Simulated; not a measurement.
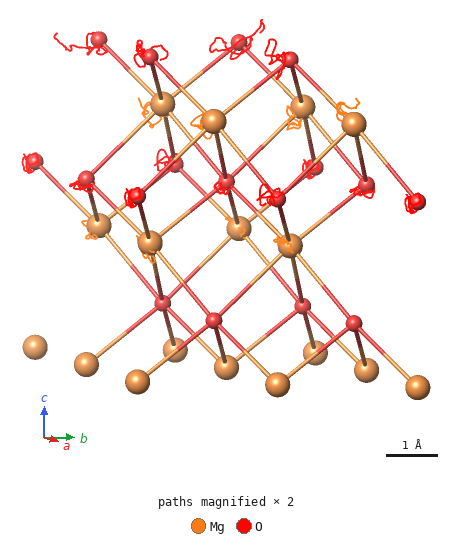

A Born-Oppenheimer molecular dynamics run of a slab of MgO(111) (24 atoms in the cell), 280 fs long. Lines trace each atom's path, in the colour of its element; spheres stand at the starting positions. The excursions are magnified 2 times. Fixed atoms have no trace. Seen slightly off an axis in the simulation cell, with the vacuum cut short.

Computed with an electronic-structure code, DFT PBE, scalar-relativistic, plane waves, PAW. Settings: plane-wave cutoff 420 eV; k-point mesh 2 × 2 × 1; Fermi-Dirac smearing 0.05 eV; 8 atoms held fixed; Langevin thermostat (NVT); set temperature 500 K; time step 1 fs; friction 0.05 per fs.

How do the atoms move?

Answer. Root-mean-square distances from the starting positions over the second half, with the common drift of all atoms taken out: O 0.20 Å, Mg 0.17 Å. That is small against the typical shortest distance between atoms in the first frame, about 2.0 Å: the atoms vibrate about their sites and the arrangement holds. The mean temperature in the second half is 478 K (standard deviation 89 K). The potential energy in the second half lies on average 42.4 meV per atom above the first frame.

Limits of the set-up: the k-point mesh may be coarse for a cell with partly filled bands.

PAW datasets: the set soft_1.

A run of the PBE dynamics calculation behind this (24 atoms in its input) needed 20 min of wall time on 2 threads of Intel Xeon Platinum 8259CL (Skylake/Cascade Lake), with a peak memory of 1.1 GiB. Command: `dft run input.yaml --threads 2 --pin off --max-ram 5120MiB --backend cpu --events-out ev --progress --plain --runs-dir out`. The host was shared, so the time is rough. The program was a development build.
